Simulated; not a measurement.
## Run report: TaN, single-point calculation

- system: TaN (P1, 2 atoms in the cell)
- method: DFT r2SCAN, scalar-relativistic, plane waves, PAW, no spin polarisation

The structure derives from an entry of the Crystallography Open Database. It belongs to a series of runs on one base structure; here: atom 2 (N) moved by (+0.300, -0.300) A along [1 1 0] and z. Figures and captions count atoms from 1; the log counts them from 0 in places.

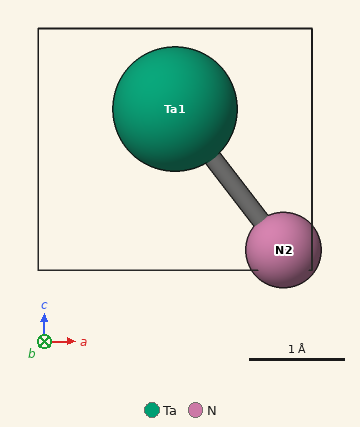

Fig. 1: The structure as given in the input (ball-and-stick view of the cell of the calculation, set on other vectors, along the b axis; atoms are numbered from 1 in the order of the input).

Results in brief

```csv
quantity,value
outcome,converged
space group (tolerance 0.01 Å),P1 (1)
electrons treated,18
free energy,−10330.4566 eV
Fermi energy,20.680 eV
gap on the k-point mesh,none (metallic)
pressure,31.28 GPa
largest force (length of the vector),6.825 eV/Å
hardware,"1 thread of Oxide Virtual Turin-like (Zen 5), 32 GiB of memory available, shared host"
wall time,2.7 min
peak memory,1.4 GiB
```

Spin–orbit coupling is left out, which matters for Ta.

Input
```yaml
crystal:
  lattice:
    - [2.9379988584, 0.0, 0.0]
    - [-1.4689994292, 2.5443816477, 0.0]
    - [0.0, 0.0, 2.883]
  atoms:
    - { symbol: Ta, position: [0.3333333333, 0.6666666667, 0.5] }
    - { symbol: "N", position: [0.1138892619, 0.0833727262, -0.1040582726] }
basis:
  ecutwfc: 500
kpoints:
  mp_grid: { grid: [18, 18, 16] }
hamiltonian:
  xc: r2scan
scf:
  occupations: { method: gaussian, width: 0.15 }
output:
  forces: true
  stress: true
  eigenvalues: true
  write_density: true
  write_potential: true
  elf: true
  volumetric_format: npy
```

Run as:
```bash
dft run input.yaml --threads 1 --pin off --max-ram 2560MiB --backend cpu --events-out ev --progress --plain --runs-dir out
```

The program's output
```
Engine: dft, x86_64-unknown-linux-gnu
Pseudopotentials: kind: paw
Pseudopotential: Ta, paw, valence charge 13, recommended cutoff 500 eV (meta_gga), Ta.paw
Pseudopotential: N, paw, valence charge 5, recommended cutoff 500 eV (meta_gga), N.paw
Functional definition: r2SCAN
  parameter k0 = 0.174
  parameter k1 = 0.065
  parameter a1 = 4.9479
  exchange = r2scan_x(k0 = k0, k1 = k1, a1 = a1)
  correlation = r2scan_c
Crystal: 2 atoms, lattice volume = 21.552 Å³
Basis set: ecut = 500 eV, 551 PW (Γ), exchange–correlation on 96×96×96 points (64 copies of the dense FFT grid, shifted against one another)
Bands: 13, of which v1, the nominal top of the filled ones, is band 9 counted from 1 (8 counted from 0)
Symmetry: 1 space group operations
Space group: P1 (ITA 1), of the structure as read, at distance tolerance 2.8e-5 Å
k-points: 2596 of 5184 (time reversal used)
Non-local potential: Ta, projectors of the file, l = 0: 3, l = 1: 2, l = 2: 2, l = 3: 1
Non-local potential: N, projectors of the file, l = 0: 2, l = 1: 2, l = 2: 1
PAW form: soft (Blöchl's): semilocal exchange-correlation on the pseudo side does not see the compensation charge
PAW frozen core: Ta, regenerated for the run's functional (the file was generated under x = pbe(κ = 0.804, μ = 0.2195149727645171), c = pbe(β = 0.06672455060314922))
PAW frozen core: N, regenerated for the run's functional (the file was generated under x = pbe(κ = 0.804, μ = 0.2195149727645171), c = pbe(β = 0.06672455060314922))
PAW one-centre angular grid: Ta, 590 points (default); XC on 160 Gauss nodes
PAW one-centre angular grid: N, 302 points (default); XC on 160 Gauss nodes
Initial density: superposition of atomic densities (neutral atoms: chi_scale 0, normalization atom), corrected by the library's trained network
Initial wavefunctions: pseudopotential atomic-orbital guess
Functional: x = r2scan, c = r2scan; τ floored in thin density (d = 2e-4 eV/Å³)
SCF iter   1: F=—  HF=-10330.352722 eV  |F-HF|=—  |Δ(HF+E_count)|=         —  Δρ=1.29e-2  dr2=1.29e-2  dr2_τ=1.56e-1  ethr=1.77e-3  ⟨swp⟩=5.6  Hψ=191789  notcnv=0
preconditioner: auto → none  [metal: Δε(μ)=0.007 eV  Ē_g=11.808 eV  σ=0.150 eV  W_gap=0.03  n_scr=8 (ndim 8)  ℏωp=25.3 eV  f_vac=0.000  D(μ)=0.16/eV (n_scr^D=0)  sad-step TF]
SCF iter   2: F=—  HF=-10330.452221 eV  |F-HF|=—  |Δ(HF+E_count)|=   9.95e-2  Δρ=9.47e-3  dr2=1.01e-2  dr2_τ=8.09e-4  ethr=7.17e-5  ⟨swp⟩=2.0  Hψ=77444  notcnv=0
SCF iter   3: F=—  HF=-10330.456975 eV  |F-HF|=—  |Δ(HF+E_count)|=   4.75e-3  Δρ=4.91e-3  dr2=3.95e-3  dr2_τ=5.89e-4  ethr=5.61e-5  ⟨swp⟩=2.0  Hψ=46713  notcnv=0
SCF iter   4: F=—  HF=-10330.456707 eV  |F-HF|=—  |Δ(HF+E_count)|=   2.68e-4  Δρ=1.99e-3  dr2=8.77e-4  dr2_τ=6.18e-5  ethr=2.20e-5  ⟨swp⟩=2.4  Hψ=45609  notcnv=0
SCF iter   5: F=—  HF=-10330.456574 eV  |F-HF|=—  |Δ(HF+E_count)|=   1.33e-4  Δρ=4.94e-4  dr2=5.01e-5  dr2_τ=3.29e-6  ethr=4.87e-6  ⟨swp⟩=2.4  Hψ=43265  notcnv=0
SCF iter   6: F=—  HF=-10330.456568 eV  |F-HF|=—  |Δ(HF+E_count)|=   6.37e-6  Δρ=6.11e-5  dr2=8.15e-7  dr2_τ=7.20e-8  ethr=2.78e-7  ⟨swp⟩=2.0  Hψ=45788  notcnv=0
SCF iter   7: F=-10330.456568 eV  HF=-10330.456568 eV  |F-HF|=1.74e-8  |Δ(HF+E_count)|=   8.05e-8  Δρ=1.11e-5  dr2=2.82e-8  dr2_τ=1.70e-9  ethr=5.56e-10  ⟨swp⟩=7.4  Hψ=224393  notcnv=0
SCF 1 converged in 7 iterations: F = -10330.456568 eV  dr2 = 2.82e-8
  greatest PAW one-centre occupation: 0.998 electrons in one spin orbital (limit 2), on the Ta atom at site 0 (counted from 0), in its partial waves of l = 0
```

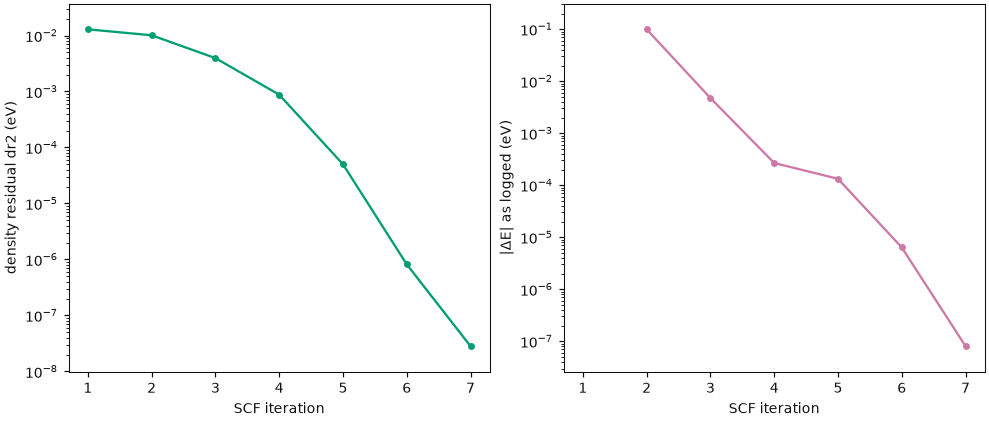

Fig. 2: Convergence of the self-consistent field: density residual dr2 and size of the energy change against the SCF iteration. The residual falls at every step.

```
SCF converged after 7 iterations
Free energy (F): -10330.456568 eV
Harris-Foulkes:  -10330.456568 eV  (|F-HF|=1.74e-8)
Internal energy: -10330.454940 eV  (E = F + TS)
E sigma→0 (E₀):  -10330.455754 eV
Entropy (-TS):   -0.001627 eV (-0.814 meV/atom)
Fermi energy:    20.679854 eV
--- Per-component energies (eV) ---
  E_band       = -68.308925
  E_kinetic    = 506.379691
  E_local      = -642.550229  (includes V_loc(G=0)·N_el)
  E_nonlocal   = 61.558959
  E_hartree    = 221.026847
  E_xc         = -266.664021
  E_vxc        = -309.900945  (∫ρ·V_xc dr)
  E_paw        = -8553.267134  (= ΣΔE_a)
  E_vpaw       = -141.877040  (= ΣTr[D̂ρ^β])
  E_aug_tail   = 0.000102  (compensation charges beyond the density's cutoff)
  E_vtau       = 16.027570  (kinetic-family band-sum trace: ∫τ·v_τ [+ j·A + Jᵃ·Aᵃ] dr)
  E_ewald      = -1656.153310
  E_core_change = -0.785845  (= ΣΔE_core)
  E_smearing   = -0.001627  (= −TS)
  E_closure    = -0.000000  (closes the sum)
  Σ components = -10330.456568   (vs F -10330.456568, Δ=0.00e0)
--- Forces (eV/Å), atoms counted from 1 ---
  atom   1  Ta     2.10039218     3.40124907    -5.53226246
  atom   2  N     -2.10039511    -3.40127182     5.53233090
  max |Σ_I F_I| component: 6.84e-5 eV/Å
--- Stress (GPa, compression-positive) ---
       15.557309      -7.968165     -10.018486
       -7.968169      40.613079     -20.851546
      -10.018497     -20.851554      37.661893
  P = ⅓ Tr σ = 31.2774 GPa (312.774 kbar)
--- Band table (eV; the first three rows and the last of 2596) ---
  k-point 0: bands = ["-49.9951", "-15.8009", "-15.5537", "-15.4396", "1.4199", "13.9057", "14.7625", "15.1357", "19.1646", "21.4359", "22.4227", "24.7507", "25.7320"]
  k-point 1: bands = ["-49.9930", "-15.8383", "-15.5519", "-15.4372", "1.4979", "13.8198", "14.8074", "15.1107", "19.1855", "21.3596", "22.3825", "24.5824", "25.9468"]
  k-point 2: bands = ["-49.9871", "-15.9461", "-15.5444", "-15.4302", "1.7229", "13.5416", "14.9414", "15.0362", "19.3234", "21.0973", "22.3912", "24.1524", "26.1720"]
  k-point 2595: bands = ["-49.8556", "-16.5399", "-16.4295", "-15.6431", "3.0691", "12.5949", "14.2747", "14.9587", "19.3007", "22.8723", "25.7958", "26.3686", "27.3683"]
```

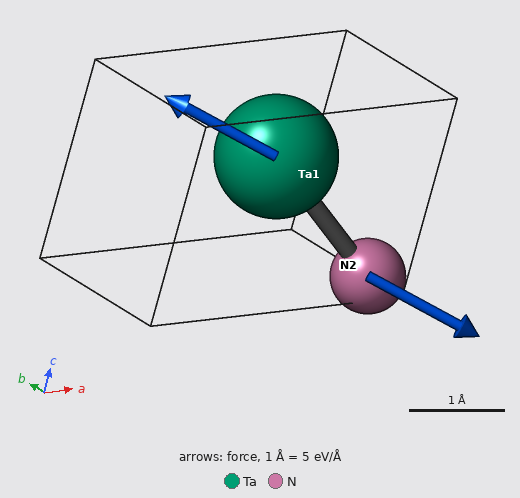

Fig. 3: Forces on the atoms as blue arrows (ball-and-stick view of the cell of the calculation, set on other vectors, seen slightly off an axis; atoms are numbered from 1 in the order of the input). The largest act on N2 (6.83 eV/Å); Ta1 (6.83 eV/Å). The geometry is not a stationary point of this energy.

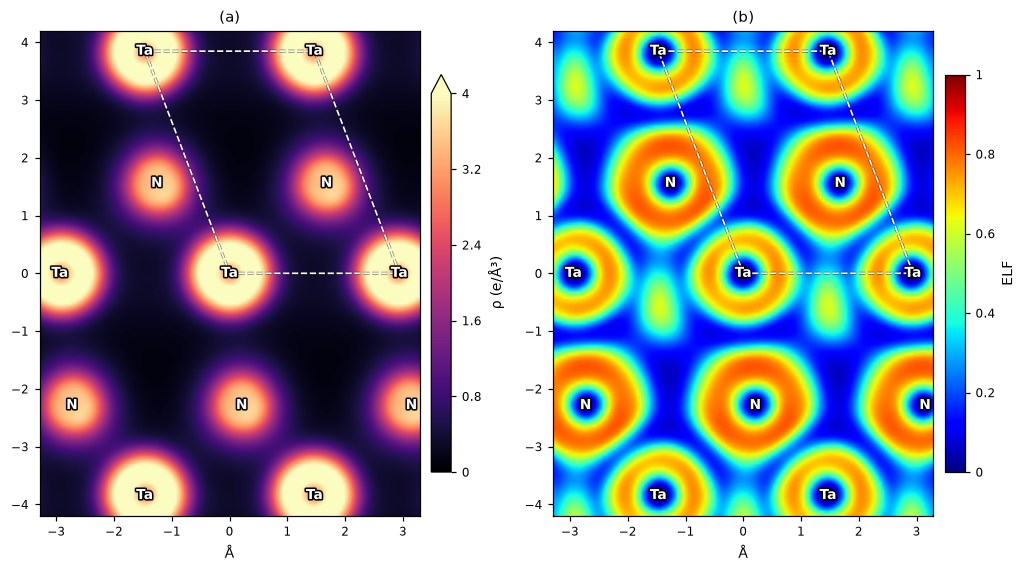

Fig. 4: (a) valence electron density; (b) ELF on the (101̄) plane of the conventional cell. The section cuts through Ta and N sites. Ta–N (2.00 Å): ρ at the midpoint is about 0.91 e/Å³; the ELF peaks at about 0.80 in the valence shell of N, 0.6 Å from its nucleus, and drops to about 0.25 between the two atoms (a polar contact without a shared pair, in a metal). Ta–Ta (2.94 Å): the density is about 0.31 e/Å³ at the midpoint; the ELF is about 0.40 at the midpoint (no localised pair between them). Away from the nuclei the density in this plane falls to 0.11 e/Å³ at its lowest. The strong features right at Ta lie inside the PAW spheres (semicore, d or f shells) and say nothing about bonding. The plotted fields are those of the smooth pseudo-waves, so they aren't physical inside the PAW spheres.
